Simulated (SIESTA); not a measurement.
**Energy of Ag along an even scaling of the cell**

System: Ag (Im-3m, 1 atom in the cell).
Method: Kohn-Sham DFT of a periodic cell, PBE, PseudoDojo 0.4 standard, converted to PSML, no spin polarisation (SIESTA 5.4.2).

The 7 runs differ only in the geometry, by an even scaling of the cell at fixed fractional positions. The structure derives from a Materials Project entry.

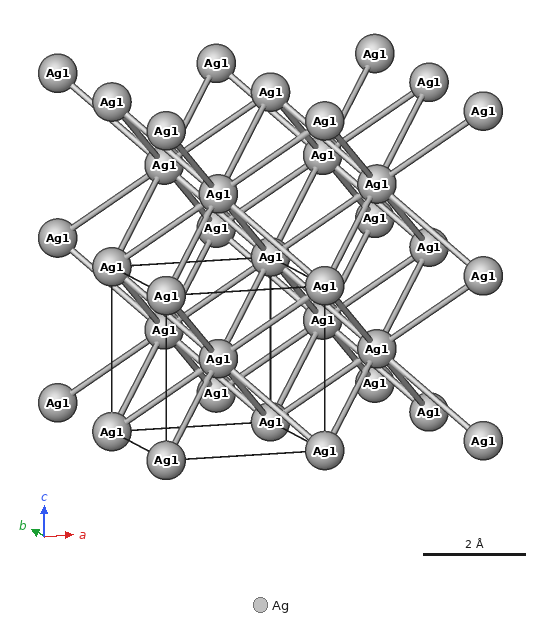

Figure 1. The structure of run 4 (ball-and-stick view of the cell 2 times as large as that of the calculation, set on its symmetry axes, repeated 2 × 2 × 2, seen slightly off an axis; atoms are numbered from 1 in the order of the input).

## The input of run 4
```
SystemName                      Ag
SystemLabel                     Ag
NumberOfSpecies                 1
NumberOfAtoms                   1
%block ChemicalSpeciesLabel
  1  47 Ag
%endblock ChemicalSpeciesLabel

UseStructFile                   true

%block kgrid.MonkhorstPack
   11   0   0  0.0
    0  11   0  0.0
    0   0  11  0.0
%endblock kgrid.MonkhorstPack
XC.Functional                   GGA
XC.Authors                      PBE
PAO.BasisSize                   DZP
PAO.EnergyShift                 0.002 Ry
Mesh.Cutoff                     800 Ry
OccupationFunction              FD
ElectronicTemperature           0.05 eV
MaxSCFIterations                120
SCF.MustConverge                false
SCF.Mixer.Method                Pulay
SCF.Mixer.Weight                0.25
SCF.Mixer.History               8
SCF.DM.Tolerance                5.0e-05
SCF.H.Tolerance                 1.0e-03 eV
WriteForces                     true
Charge.Mulliken                 end
Charge.Hirshfeld                end
Charge.Voronoi                  end
SaveRho                         true
SaveElectrostaticPotential      true
```

## File Ag.STRUCT_IN of run 4
```
  -1.6556540000     1.6556540000     1.6556540000
   1.6556540000    -1.6556540000     1.6556540000
   1.6556540000     1.6556540000    -1.6556540000
1
1  47    0.0000000000     0.0000000000     0.0000000000
```

Command:
```bash
siesta Ag.fdf > Ag.out 2>&1
```

Lattice vectors (Å) and fractional positions of run 4:
```
  -1.655654    1.655654    1.655654
   1.655654   -1.655654    1.655654
   1.655654    1.655654   -1.655654
Ag  0.000000  0.000000  0.000000
```

Run 6 has the same physical settings and fractional positions; its lattice vectors (Å) are:
```
  -1.677441    1.677441    1.677441
   1.677441   -1.677441    1.677441
   1.677441    1.677441   -1.677441
```

## Results, with one run withheld

```csv
run,volume per atom (Å³),"free energy per atom, from the lowest run given (meV)",pressure (GPa)
1,17.065,20.60,6.53
2,17.428,8.56,4.11
3,17.791,2.05,1.79
4,18.154,0.00,0.00
5,18.517,2.72,−1.85
6,18.880,?,?
7,19.243,17.75,−4.61
```

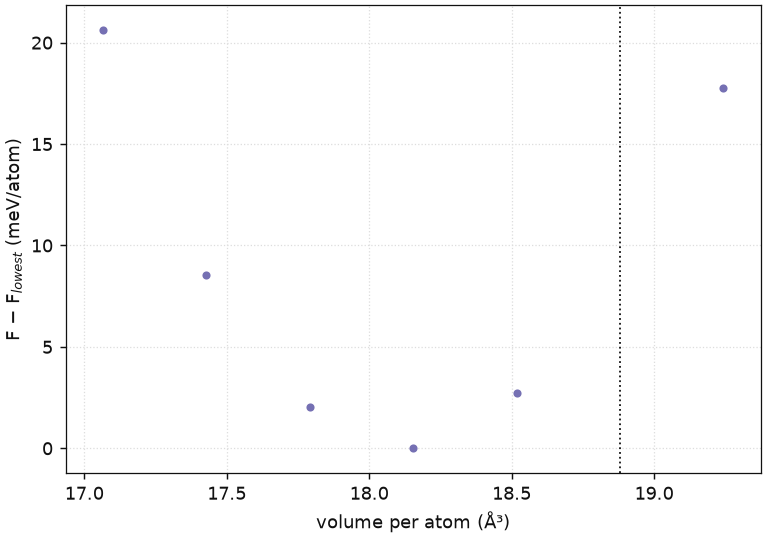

Figure 2. Free energy per atom of the runs given; the dotted line marks run 6.

Fit the runs given and predict run 6.

A cubic polynomial in V^(−2/3) (the Birch–Murnaghan form), fitted to the 6 runs given, misses them by at most 0.20 meV per atom. With x = V^(−2/3) − 0.14555 Å⁻², it reads F = 0.37237 + 666.33 x + 5.6983e+05 x² + 3.9204e+06 x³ (meV per atom). At run 6 it gives 8.61 meV per atom, and the run itself gives 8.58. The slope of the fit gives a pressure −dF/dV of −3.38 GPa there, and the run prints −3.33 GPa. The two needn't agree exactly: the fit is approximate, and the printed stress carries an error of its own. The fit has its minimum at 18.118 Å³ per atom, where V d²F/dV² gives 93 GPa: the bulk modulus at this level, since symmetry fixes the shape and the positions.

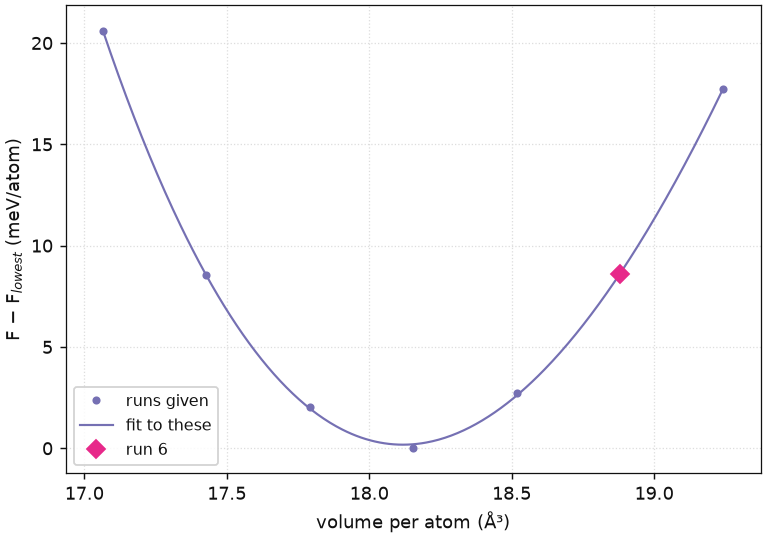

Figure 3. The fit and the withheld run.

## Some lines of the output (run 6)
```
[...]
outcell: Cell volume (Ang**3)        :     18.8800
stepf: Fermi-Dirac step function
siesta: Etot    =     -4216.677692
siesta: FreeEng =     -4216.682432
        iscf     Eharris(eV)        E_KS(eV)     FreeEng(eV)     dDmax    Ef(eV) dHmax(eV)
siesta: E_KS(eV) =            -4217.9576
siesta: E_KS - E_eggbox =     -4217.9576
siesta: Etot    =     -4217.957595
siesta: FreeEng =     -4217.960774
siesta:         Fermi =      -3.560682
siesta: Cell volume =         18.880004 Ang**3
    Orbital volume contribution        =           1.215030 eV
```

Notes: Points of doubt noted for this run: mulliken charges mean little with such far-reaching orbitals. With a small basis of atomic orbitals these values can differ much from converged plane-wave results.

Cost: 7 timed runs behind this (PBE single point) took 15 to 20 s of wall time each (median 16 s), on one thread of Arm Neoverse V2. The hosts were shared with other jobs.
